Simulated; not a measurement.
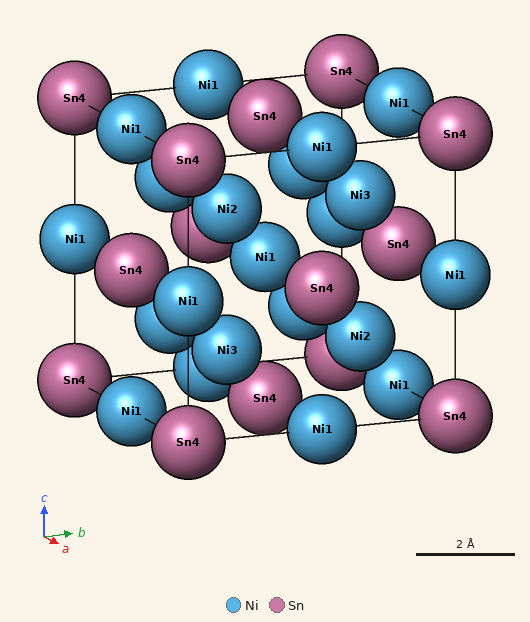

*The structure as given in the input (spheres-only view of the cell 4 times as large as that of the calculation, set on its symmetry axes, seen slightly off an axis; atoms are numbered from 1 in the order of the input).*

**Band-structure calculation of Ni$_{3}$Sn (part 1 of 2)**

System: Ni$_{3}$Sn (Fm-3m, 4 atoms in the cell).
Method: DFT r2SCAN, scalar-relativistic, plane waves, PAW, spin-polarised.

The structure derives from an entry of the Crystallography Open Database. Figures and captions count atoms from 1; the log counts them from 0 in places.

## Log
```
Warning: the band count 44 (scf.n_extra_bands) hosts the net moment |M| = 6.0000 μB (N_el = 68) but caps the reachable moment at 2·n_bands − N_el = 20.0000 μB, below the 45 bands that the automatic rule leaves for it — a moment growing past the seed, or the majority channel's smearing tail, pins there with fewer empty majority states than that count leaves; raise or omit scf.n_extra_bands unless the cap is intended
scf.n_extra_bands = 10 over 34 filled bands (N_el = 68.0): the run solves 44 bands
Engine: dft, x86_64-unknown-linux-gnu
Pseudopotentials: kind: paw
Pseudopotential: Ni, paw, valence charge 18, recommended cutoff 500 eV (meta_gga), Ni.paw
Pseudopotential: Sn, paw, valence charge 14, recommended cutoff 500 eV (meta_gga), Sn.paw
Functional definition: r2SCAN
  parameter k0 = 0.174
  parameter k1 = 0.065
  parameter a1 = 4.9479
  exchange = r2scan_x(k0 = k0, k1 = k1, a1 = a1)
  correlation = r2scan_c
Crystal: 4 atoms, lattice volume = 52.342 Å³
Basis set: ecut = 500 eV, 1363 PW (Γ), exchange–correlation on 128×128×128 points (64 copies of the dense FFT grid, shifted against one another)
Bands: 44, of which v1, the nominal top of the filled ones, is band 34 counted from 1 (33 counted from 0)
Symmetry: 48 space group operations
Space group: Fm-3m (ITA 225), of the structure as read, at distance tolerance 3.7e-5 Å
Magnetic group: BNS 225.116 (UNI 1618), of the structure as read, at distance tolerance 3.7e-5 Å
k-points: 72 of 1728
Non-local potential: Ni, projectors of the file, l = 0: 3, l = 1: 2, l = 2: 3, l = 3: 1
Non-local potential: Sn, projectors of the file, l = 0: 2, l = 1: 2, l = 2: 2, l = 3: 2
PAW form: soft (Blöchl's): semilocal exchange-correlation on the pseudo side does not see the compensation charge
PAW frozen core: Ni, regenerated for the run's functional (the file was generated under x = pbe(κ = 0.804, μ = 0.2195149727645171), c = pbe(β = 0.06672455060314922))
PAW frozen core: Sn, regenerated for the run's functional (the file was generated under x = pbe(κ = 0.804, μ = 0.2195149727645171), c = pbe(β = 0.06672455060314922))
PAW one-centre angular grid: Ni, 590 points (default); XC on 160 Gauss nodes
PAW one-centre angular grid: Sn, 590 points (default); XC on 249 of its mesh's 2787 points in the sphere
Initial density: superposition of atomic densities (chi_scale 0.1, normalization cell)
Starting moments: Σ|m| = 6 μB on 3 of 4 sites
Initial wavefunctions: pseudopotential atomic-orbital guess
Functional: x = r2scan, c = r2scan; τ floored in thin density (d = 2e-4 eV/Å³)
iter 1 solved again at ethr=6.59e-4 eV; its pass at ethr=3.10e-3 eV (dr2=4.48e-1 eV) is discarded
SCF iter   1: F=—  HF=-23568.208469 eV  |F-HF|=—  |Δ(HF+E_count)|=         —  Δρ=8.84e-2 (↑6.98e-2 ↓8.84e-2)  dr2=5.54e-1  dr2_τ=3.98e-2  dr2_m=2.86e0  M=3.169 μB ∫|m|=3.811 μB  β_m=0.64  ethr=6.59e-4  ⟨swp⟩=4.1  Hψ=37320  notcnv=0
Mixer restart at iter 1: flushing history
eigensolver tolerance schedule calibrated: the retry pair's looser diagonalisation under-reported the residual by θ = 0.19 (0.28/decade); ethr = c·dr2/N_el runs at the constant in force after the calibration composes with the one it found (an armed cap, an earlier calibration), c = 1.2e-2
preconditioner: auto → Kerker (q_TF=auto, 2.850 Å⁻¹)  [metal: Δε(μ)=0.002 eV  Ē_g=13.942 eV  σ=0.100 eV  W_gap=0.01  n_scr=14 (ndim 8)  ℏωp=34.0 eV  f_vac=0.000  D(μ)=9.01/eV (n_scr^D=168)]
spin=Collinear: Kerker preconditioning applied to the charge; magnetization (m = ρ↑ − ρ↓) channel mixes plain (no charge-response kernel on spin).
SCF iter   2: F=—  HF=-23569.404256 eV  |F-HF|=—  |Δ(HF+E_count)|=    1.20e0  Δρ=4.52e-2 (↑2.50e-2 ↓4.52e-2)  dr2=4.96e-1  dr2_τ=6.42e-3  dr2_m=5.01e-1  M=2.987 μB ∫|m|=3.638 μB  β_m=1.00  ethr=1.01e-4  ⟨swp⟩=4.4  Hψ=16603  notcnv=0  defer=77  κ⁻¹=1.0e0(r=1)
SCF iter   3: F=—  HF=-23571.811450 eV  |F-HF|=—  |Δ(HF+E_count)|=    2.41e0  Δρ=3.86e-2 (↑1.00e-2 ↓3.86e-2)  dr2=8.50e-1  dr2_τ=1.52e-3  dr2_m=1.72e-1  M=2.455 μB ∫|m|=3.153 μB  β_m=1.00  ethr=8.99e-5  ⟨swp⟩=2.4  Hψ=13375  notcnv=0  defer=413  κ⁻¹=1.1e-1(r=2)
SCF iter   4: F=—  HF=-23570.710155 eV  |F-HF|=—  |Δ(HF+E_count)|=    1.10e0  Δρ=4.45e-2 (↑1.19e-2 ↓4.45e-2)  dr2=9.82e-1  dr2_τ=2.24e-3  dr2_m=2.34e-1  M=2.701 μB ∫|m|=3.408 μB  β_m=1.00  ethr=8.99e-5  ⟨swp⟩=2.6  Hψ=11800  notcnv=0  defer=413  κ⁻¹=6.3e-3(r=3)
SCF iter   5: F=—  HF=-23574.224561 eV  |F-HF|=—  |Δ(HF+E_count)|=    3.51e0  Δρ=1.77e-2 (↑7.33e-3 ↓1.77e-2)  dr2=2.60e-1  dr2_τ=2.97e-4  dr2_m=4.71e-2  M=1.500 μB ∫|m|=2.018 μB  β_m=1.00  ethr=8.99e-5  ⟨swp⟩=3.2  Hψ=15477  notcnv=0  defer=414  κ⁻¹=6.2e-4(r=4)
SCF iter   6: F=—  HF=-23574.624382 eV  |F-HF|=—  |Δ(HF+E_count)|=         —  Δρ=2.00e-2 (↑2.00e-2 ↓1.60e-2)  dr2=3.10e-2  dr2_τ=5.37e-4  dr2_m=1.45e-1  M=0.644 μB ∫|m|=0.904 μB  β_m=0.79  ethr=4.72e-5  ⟨swp⟩=2.5  Hψ=13769  notcnv=0  defer=444
Mixer restart at iter 6: flushing history
SCF iter   7: F=—  HF=-23574.586706 eV  |F-HF|=—  |Δ(HF+E_count)|=   3.77e-2  Δρ=1.19e-2 (↑1.19e-2 ↓6.93e-3)  dr2=2.28e-2  dr2_τ=2.50e-4  dr2_m=3.38e-2  M=0.554 μB ∫|m|=0.792 μB  β_m=1.00  ethr=5.62e-6  ⟨swp⟩=2.0  Hψ=11953  notcnv=0  defer=444  κ⁻¹=1.0e0(r=1)
SCF iter   8: F=—  HF=-23574.652542 eV  |F-HF|=—  |Δ(HF+E_count)|=   6.58e-2  Δρ=6.25e-3 (↑6.25e-3 ↓3.14e-3)  dr2=1.16e-2  dr2_τ=8.93e-5  dr2_m=6.42e-3  M=0.409 μB ∫|m|=0.602 μB  β_m=1.00  ethr=4.14e-6  ⟨swp⟩=2.2  Hψ=11976  notcnv=0  defer=444  κ⁻¹=2.7e-2(r=2)
SCF iter   9: F=—  HF=-23574.767088 eV  |F-HF|=—  |Δ(HF+E_count)|=   1.15e-1  Δρ=2.37e-3 (↑2.37e-3 ↓1.23e-3)  dr2=2.87e-3  dr2_τ=1.43e-5  dr2_m=1.00e-3  M=0.168 μB ∫|m|=0.264 μB  β_m=1.00  ethr=2.10e-6  ⟨swp⟩=3.0  Hψ=14603  notcnv=0  defer=444  κ⁻¹=3.0e-3(r=3)
SCF iter  10: F=—  HF=-23574.776278 eV  |F-HF|=—  |Δ(HF+E_count)|=   9.19e-3  Δρ=1.75e-3 (↑1.75e-3 ↓1.41e-3)  dr2=1.41e-3  dr2_τ=1.21e-5  dr2_m=8.11e-4  M=0.126 μB ∫|m|=0.201 μB  β_m=1.00  ethr=5.21e-7  ⟨swp⟩=2.0  Hψ=12383  notcnv=0  defer=425  κ⁻¹=2.6e-3(r=4)
SCF iter  11: F=—  HF=-23574.785620 eV  |F-HF|=—  |Δ(HF+E_count)|=   9.34e-3  Δρ=1.40e-3 (↑9.45e-4 ↓1.40e-3)  dr2=3.96e-4  dr2_τ=2.48e-6  dr2_m=4.69e-4  M=0.081 μB ∫|m|=0.132 μB  β_m=1.00  ethr=2.55e-7  ⟨swp⟩=3.0  Hψ=12907  notcnv=0  defer=429  κ⁻¹=4.9e-4(r=5)
SCF iter  12: F=—  HF=-23574.786386 eV  |F-HF|=—  |Δ(HF+E_count)|=   7.66e-4  Δρ=1.06e-3 (↑8.22e-4 ↓1.06e-3)  dr2=1.82e-4  dr2_τ=1.53e-6  dr2_m=3.66e-4  M=0.079 μB ∫|m|=0.128 μB  β_m=0.30  ethr=7.18e-8  ⟨swp⟩=2.0  Hψ=11194  notcnv=0  defer=431  κ⁻¹=2.1e-4(r=6)
SCF iter  13: F=—  HF=-23574.792439 eV  |F-HF|=—  |Δ(HF+E_count)|=   6.05e-3  Δρ=5.12e-4 (↑5.12e-4 ↓3.89e-4)  dr2=2.67e-5  dr2_τ=5.85e-7  dr2_m=8.92e-5  M=0.012 μB ∫|m|=0.040 μB  β_m=0.30  ethr=3.30e-8  ⟨swp⟩=3.0  Hψ=16260  notcnv=0  defer=446  κ⁻¹=3.0e-5(r=7)
SCF iter  14: F=—  HF=-23574.792380 eV  |F-HF|=—  |Δ(HF+E_count)|=   5.93e-5  Δρ=5.53e-4 (↑5.53e-4 ↓3.77e-4)  dr2=3.73e-5  dr2_τ=6.29e-7  dr2_m=9.45e-5  M=0.012 μB ∫|m|=0.041 μB  β_m=0.30  ethr=4.84e-9  ⟨swp⟩=2.0  Hψ=10300  notcnv=0  defer=446  κ⁻¹=1.0e-6(r=8)
SCF iter  15: F=—  HF=-23574.792445 eV  |F-HF|=—  |Δ(HF+E_count)|=   6.46e-5  Δρ=5.63e-4 (↑5.63e-4 ↓3.74e-4)  dr2=4.37e-5  dr2_τ=6.36e-7  dr2_m=9.50e-5  M=0.011 μB ∫|m|=0.039 μB  β_m=1.00  ethr=4.84e-9  ⟨swp⟩=2.0  Hψ=10922  notcnv=0  defer=446  κ⁻¹=1.5e-6(r=8)
SCF iter  16: F=—  HF=-23574.792942 eV  |F-HF|=—  |Δ(HF+E_count)|=   4.98e-4  Δρ=3.66e-4 (↑3.66e-4 ↓1.17e-4)  dr2=1.01e-4  dr2_τ=2.42e-7  dr2_m=8.95e-6  M=0.005 μB ∫|m|=0.017 μB  β_m=1.00  ethr=4.84e-9  ⟨swp⟩=3.0  Hψ=15830  notcnv=0  defer=446  κ⁻¹=1.8e-6(r=8)
SCF iter  17: F=—  HF=-23574.792953 eV  |F-HF|=—  |Δ(HF+E_count)|=   1.08e-5  Δρ=2.29e-4 (↑2.29e-4 ↓2.13e-4)  dr2=3.76e-5  dr2_τ=1.23e-7  dr2_m=1.58e-5  M=-0.002 μB ∫|m|=0.013 μB  β_m=1.00  ethr=4.84e-9  ⟨swp⟩=2.3  Hψ=11353  notcnv=0  defer=446  κ⁻¹=1.2e-5(r=8)
SCF iter  18: F=—  HF=-23574.792907 eV  |F-HF|=—  |Δ(HF+E_count)|=   4.59e-5  Δρ=1.94e-4 (↑1.94e-4 ↓9.50e-5)  dr2=1.77e-5  dr2_τ=3.53e-8  dr2_m=6.00e-6  M=0.009 μB ∫|m|=0.018 μB  β_m=1.00  ethr=4.84e-9  ⟨swp⟩=2.7  Hψ=12450  notcnv=0  defer=446  κ⁻¹=7.9e-6(r=8)
SCF iter  19: F=—  HF=-23574.793038 eV  |F-HF|=—  |Δ(HF+E_count)|=   1.31e-4  Δρ=5.26e-5 (↑4.39e-5 ↓5.26e-5)  dr2=2.10e-7  dr2_τ=8.08e-9  dr2_m=9.13e-7  M=0.005 μB ∫|m|=0.008 μB  β_m=1.00  ethr=3.20e-9  ⟨swp⟩=3.0  Hψ=13645  notcnv=0  defer=446  κ⁻¹=2.3e-5(r=8)
SCF iter  20: F=—  HF=-23574.793064 eV  |F-HF|=—  |Δ(HF+E_count)|=   2.66e-5  Δρ=3.11e-5 (↑2.31e-5 ↓3.11e-5)  dr2=2.53e-7  dr2_τ=4.83e-9  dr2_m=9.24e-8  M=0.002 μB ∫|m|=0.003 μB  β_m=0.30  ethr=3.81e-11  ⟨swp⟩=3.1  Hψ=15957  notcnv=0  defer=446  κ⁻¹=3.5e-5(r=8)
SCF iter  21: F=—  HF=-23574.793070 eV  |F-HF|=—  |Δ(HF+E_count)|=   5.96e-6  Δρ=2.48e-5 (↑1.49e-5 ↓2.48e-5)  dr2=2.28e-7  dr2_τ=1.46e-9  dr2_m=3.17e-8  M=0.000 μB ∫|m|=0.001 μB  β_m=1.00  ethr=3.81e-11  ⟨swp⟩=3.0  Hψ=16118  notcnv=0  defer=446  κ⁻¹=3.9e-5(r=8)
SCF iter  22: F=—  HF=-23574.793071 eV  |F-HF|=—  |Δ(HF+E_count)|=   5.64e-7  Δρ=6.44e-6 (↑6.35e-6 ↓6.44e-6)  dr2=2.98e-8  dr2_τ=2.47e-10  dr2_m=7.39e-9  M=0.000 μB ∫|m|=0.001 μB  β_m=1.00  ethr=3.81e-11  ⟨swp⟩=2.7  Hψ=11872  notcnv=0  defer=446  κ⁻¹=9.5e-5(r=8)
SCF iter  23: F=—  HF=-23574.793071 eV  |F-HF|=—  |Δ(HF+E_count)|=   2.20e-7  Δρ=7.17e-6 (↑5.60e-6 ↓7.17e-6)  dr2=2.13e-8  dr2_τ=1.46e-10  dr2_m=1.83e-9  M=0.000 μB ∫|m|=0.000 μB  β_m=0.86  ethr=5.41e-12  ⟨swp⟩=2.9  Hψ=13032  notcnv=0  defer=446  κ⁻¹=2.8e-5(r=8)
SCF iter  24: F=—  HF=-23574.793071 eV  |F-HF|=—  |Δ(HF+E_count)|=   1.59e-7  Δρ=4.21e-6 (↑1.16e-6 ↓4.21e-6)  dr2=7.77e-9  dr2_τ=2.10e-11  dr2_m=1.68e-9  M=-0.000 μB ∫|m|=0.000 μB  β_m=0.48  ethr=3.86e-12  ⟨swp⟩=3.0  Hψ=15905  notcnv=0  defer=446  κ⁻¹=7.6e-6(r=8)
SCF iter  25: F=—  HF=-23574.793071 eV  |F-HF|=—  |Δ(HF+E_count)|=   1.95e-8  Δρ=1.02e-6 (↑1.02e-6 ↓9.89e-7)  dr2=9.67e-10  dr2_τ=4.42e-12  dr2_m=3.24e-11  M=0.000 μB ∫|m|=0.000 μB  β_m=1.00  ethr=1.41e-12  ⟨swp⟩=3.0  Hψ=13948  notcnv=0  defer=446  κ⁻¹=1.8e-6(r=8)
SCF iter  26: F=—  HF=-23574.793071 eV  |F-HF|=—  |Δ(HF+E_count)|=   1.26e-9  Δρ=1.62e-6 (↑1.62e-6 ↓1.20e-6)  dr2=2.79e-9  dr2_τ=4.37e-12  dr2_m=1.25e-10  M=0.000 μB ∫|m|=0.000 μB  β_m=1.00  ethr=1.00e-12  ⟨swp⟩=10.7  Hψ=42988  notcnv=0  κ⁻¹=5.3e-6(r=8)
SCF iter  27: F=-23574.793071 eV  HF=-23574.793071 eV  |F-HF|=6.29e-10  |Δ(HF+E_count)|=  2.11e-10  Δρ=6.23e-7 (↑6.23e-7 ↓2.36e-7)  dr2=1.57e-10  dr2_τ=9.93e-13  dr2_m=4.90e-11  M=0.000 μB ∫|m|=0.000 μB  ethr=1.00e-12  ⟨swp⟩=6.0  Hψ=30983  notcnv=0
SCF 1 converged in 27 iterations: F = -23574.793071 eV  dr2 = 1.57e-10
  greatest PAW one-centre occupation: 1.002 electrons in one spin orbital (limit 2), on the Ni atom at site 2 (counted from 0), in its partial waves of l = 1
```

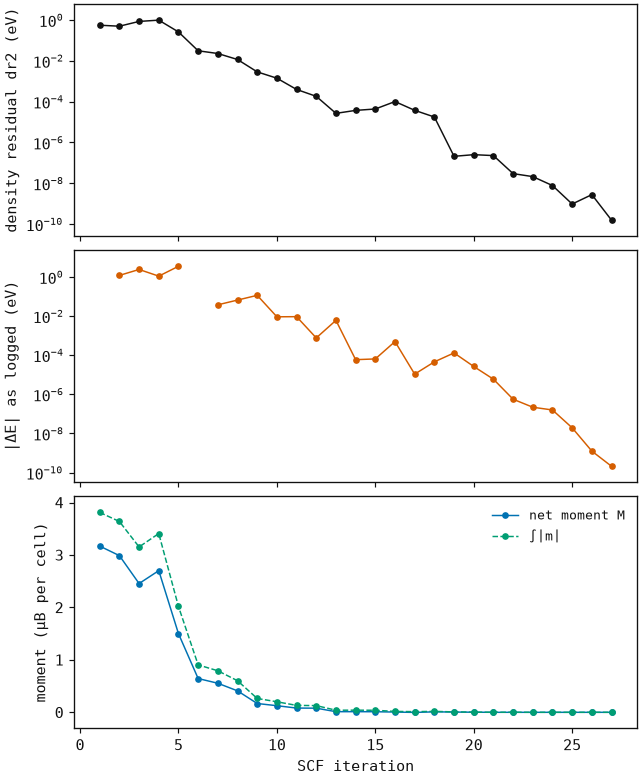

*Convergence of the self-consistent field: density residual dr2, size of the energy change and magnetic moment against the SCF iteration.*

The residual falls unevenly and jumps up by a factor of two or more 2 times on the way down. The net moment goes from 3.2 to 0.0 μB per cell, and ∫|m| falls to zero.

Timing: the r2SCAN single point behind this (4 atoms in its input) took 8.7 min of wall time on one thread of AMD EPYC 7R43 (Zen 3), with a peak memory of 0.86 GiB. The command was `dft run input.yaml --threads 1 --pin off --max-ram 2560MiB --backend cpu --events-out ev --progress --plain --runs-dir out`. The machine was shared, and the program was a development build.
